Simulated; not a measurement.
Consider SiNi (slab).

```cif
data_structure
_symmetry_space_group_name_H-M 'P 1'
_symmetry_Int_Tables_number 1
_cell_length_a 3.2583
_cell_length_b 4.7094
_cell_length_c 25.6935
_cell_angle_alpha 90.000
_cell_angle_beta 90.000
_cell_angle_gamma 90.000
_cell_volume 394.26
loop_
_atom_site_label
_atom_site_type_symbol
_atom_site_fract_x
_atom_site_fract_y
_atom_site_fract_z
_atom_site_occupancy
Si1 Si 0.50000 0.15682 0.29190 1
Ni1 Ni 0.50000 0.65769 0.29190 1
Si2 Si 0.00000 0.84318 0.35136 1
Ni2 Ni 0.00000 0.34231 0.35136 1
Si3 Si 0.50000 0.15682 0.41082 1
Ni3 Ni 0.50000 0.65769 0.41082 1
Si4 Si 0.00000 0.84318 0.47027 1
Ni4 Ni 0.00000 0.34231 0.47027 1
Si5 Si 0.50000 0.15682 0.52973 1
Ni5 Ni 0.50000 0.65769 0.52973 1
Si6 Si 0.00000 0.84318 0.58918 1
Ni6 Ni 0.00000 0.34231 0.58918 1
Si7 Si 0.50000 0.15682 0.64864 1
Ni7 Ni 0.50000 0.65769 0.64864 1
Si8 Si 0.00000 0.84318 0.70810 1
Ni8 Ni 0.00000 0.34231 0.70810 1
```

Not relaxed (largest force component 1.0 eV/Å); computed without spin polarisation.

These are results of DFT PBE, scalar-relativistic, plane waves, PAW, not measurements.

> What will maps of the valence pseudo-density and electron localisation function show?

Si–Ni (2.36 Å): ρ is about 0.41 e/Å³ halfway; the ELF peaks at about 0.70 in the valence shell of Si, 0.9 Å from its nucleus, and is about 0.45 at the midpoint.

> Metal or insulator at this level of theory?

It has no gap at the Fermi level at this level of theory.

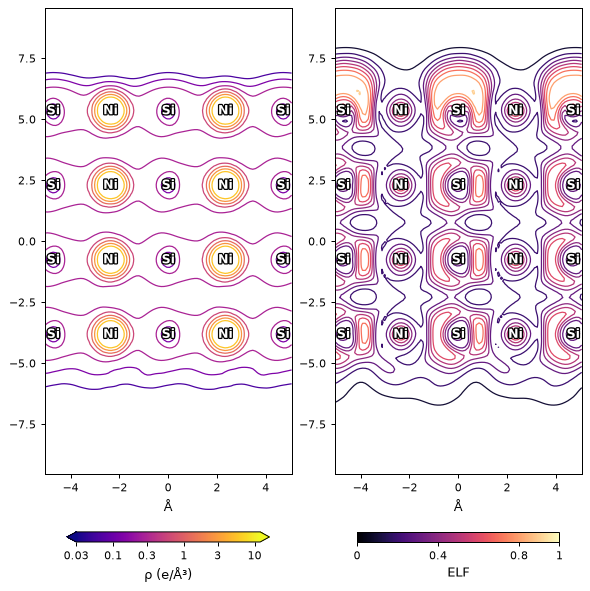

Computed valence pseudo-density and electron localisation function on the (100) plane of the calculation cell, a cut from vacuum to vacuum, in this order. 

Core electrons are frozen (PAW), and the valence fields are smoothed inside the atomic spheres.

The PBE single point behind this (16 atoms in its input) took 1.9 min on 2 threads of Arm Neoverse V2, with a peak memory of 1.2 GiB. Launch command: `dft run input.yaml --threads 2 --pin off --max-ram 5120MiB --backend cpu --events-out ev --progress --plain --runs-dir out`. The host was shared, so the time is rough. The program was a development build.
